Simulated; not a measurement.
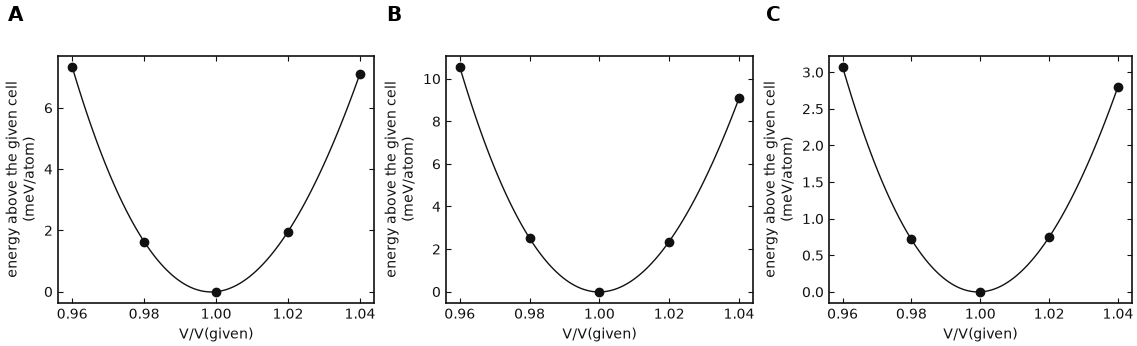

Each panel shows the energy above the given cell against V/V(given) for one of these solids: InTe, Fm-3m (No. 225), 29.2 Å³/atom; NaCl, Pm-3m (No. 221), 20.5 Å³/atom; PbO₂, Fm-3m (No. 225), 12.6 Å³/atom.

Method: plane-wave density functional theory, PAW datasets, Gaussian smearing 0.05 eV: equation of state, the given cell scaled in volume with shape and atoms relaxed at each volume; third-order Birch-Murnaghan fit. Level: PBEsol, no spin polarisation.

> Match the panels to the solids.

A is InTe (energy above the given cell from 0.00 meV/atom to 7.34 meV/atom, V0 29.16 Å³/atom, B0 49.7 GPa); B is PbO₂ (energy above the given cell from 0.00 meV/atom to 10.56 meV/atom, V0 12.61 Å³/atom, B0 155 GPa); C is NaCl (energy above the given cell from 0.00 meV/atom to 3.07 meV/atom, V0 20.48 Å³/atom, B0 28.7 GPa).

Cost: 15 of the runs behind this (PBEsol single point; inputs of 2 to 3 atoms) took 0.78 to 4.3 s of wall time each (median 0.9 s), on 4 threads (processor not recorded). The program was a development build.
